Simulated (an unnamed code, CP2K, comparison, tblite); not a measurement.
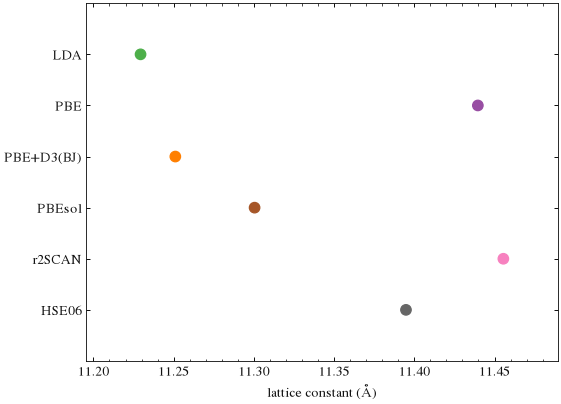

The plot gives the lattice constant c (I4_1md, standard setting) of NbP (body-centred tetragonal), space group I4_1md (No. 109) by several levels of theory; the measured value is left out.

Calculation (unnamed code): density functional and related methods for the ideal system with static nuclei, beside a published experiment.

The measurement: X-ray diffraction; single crystal grown by chemical vapour transport.

Settings: LDA: 420 eV, k mesh 18×18×18, own relaxed cell; PBE: 420 eV, k mesh 18×18×18, own relaxed cell; PBE+D3(BJ): 420 eV, k mesh 18×18×18, own relaxed cell; PBEsol: 420 eV, k mesh 18×18×18, own relaxed cell; r2SCAN: 500 eV, k mesh 18×18×18, own relaxed cell; HSE06: 420 eV, k mesh 6×6×6, own relaxed cell.

Where does the measured value lie?

Answer. The measured value is 11.3782 ± 0.0003 Å. Nearest: HSE06. From nearest to farthest: HSE06 11.39 (+0.1 %); PBE 11.44 (+0.5 %); r2SCAN 11.46 (+0.7 %); PBEsol 11.30 (−0.7 %); PBE+D3(BJ) 11.25 (−1.1 %); LDA 11.23 (−1.3 %) (values in Å). The measurement lies within the span of the levels: LDA falls short and PBE overshoots, the usual pattern of over- and underbinding.

Keep in mind: about the measurement and the calculation: same cell edge of the same I4_1md phase; measured at unstated temperature, computed with static nuclei; runs made as convergence tests (coarser mesh, lower cutoff, thinner slab) are left out here.

Notes kept with the whole set of runs made for this paper; some concern runs or levels that aren't shown here:
- Warning in the output of PBE, cutoff lowered to 240 eV probe on 8×8×8, PBE, cutoff lowered to 240 eV relax on 18×18×18, PBE, cutoff lowered to 240 eV tightm on 18×18×18: Warning: basis.ecutwfc = 240 eV is below the records' recommended 420 eV, and the density's cutoff is lower with it unless basis.ecutrho_ratio is high enough to keep the records' density cutoff: compare with a run at a higher cutoff
- Levels with a program named in square brackets are cheap methods (force fields, semi-empirical and tight-binding models, small bases), run as shipped; force fields were fitted by their makers to measured properties of such substances, so their agreement is no prediction.
- The levels marked 'coarse k mesh' or 'cutoff lowered' are unconverged on purpose, to show what the saving costs.
- The runs used are flagged as follows: the cutoff lies below the one recommended for the datasets (PBE, cutoff lowered to 240 eV probe on 8×8×8, PBE, cutoff lowered to 240 eV relax on 18×18×18, PBE, cutoff lowered to 240 eV tightm on 18×18×18).
- The levels differ in their occupations: smearing of 0.15 eV for PBE, coarse k mesh, PBE, cutoff lowered to 240 eV, PBE, PBEsol, r2SCAN; smearing of 0.1 eV for LDA, PBE+D3(BJ); smearing of 0.02 eV for HSE06.
- A HSE06 run 'scf' ended as timeout; a repeat with other settings finished and is the one used.

Run times: 37 of the runs behind this took 1.7 s to 11 min of wall time each (median 35 s), on 1 to 4 threads of various Arm Neoverse and Intel Xeon processors. Of these: PBE single point in the unnamed code (8 runs), 1.7 to 3.5 s each on 1 to 2 threads; r2SCAN single point in the unnamed code, 7.5 s on 2 threads; PBE cell relaxation in the unnamed code (5 runs), 17 s to 3.1 min each on 1 to 2 threads; PBEsol cell relaxation in the unnamed code (2 runs), 2.4 to 3.1 min each on 2 threads; HSE06 relaxation in the unnamed code, 7 min on 4 threads; LDA cell relaxation in the unnamed code, 11 min on 2 threads. The times give a sense of scale, and aren't a controlled comparison. The hosts were shared, and the unnamed code was a development build.
